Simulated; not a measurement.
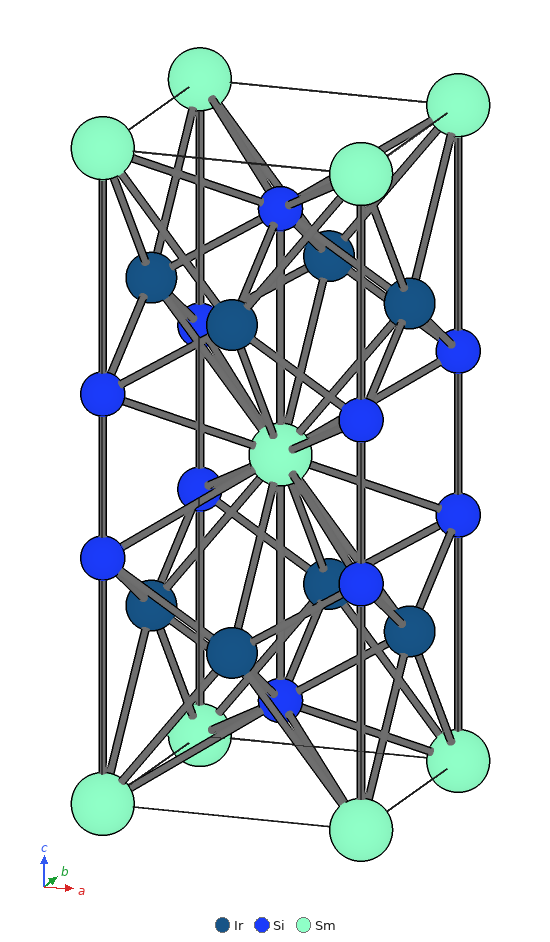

Shown here is a ball-and-stick view of the crystal, taken slightly off an axis. The conventional unit cell is drawn as a box.

Pairs joined by sticks: Ir–Si up to 3.03 Å, Ir–Sm up to 3.63 Å, Si–Si up to 2.58 Å, Si–Sm up to 3.97 Å (cut-off distances).

Q: What is the formula unit?

A: SmSi2Ir2. The cell holds 2 Sm, 4 Si, 4 Ir, counting shared atoms by their share.

Q: Give the crystal system and centring.

A: Body-centred tetragonal.

Q: Which space group does it belong to?

A: I4/mmm (No. 139), with Ir on 4d, Si on 4e and Sm on 2a.

About the cell: it is a structure as deposited in the Crystallography Open Database, scaled to 101.9 % of the listed volume, and it is unrelaxed. An electronic-structure calculation with the program was run on it.

Cost: the run behind this (5 atoms in its input) needed 6.6 min on one thread (processor not recorded). The program was a development build.
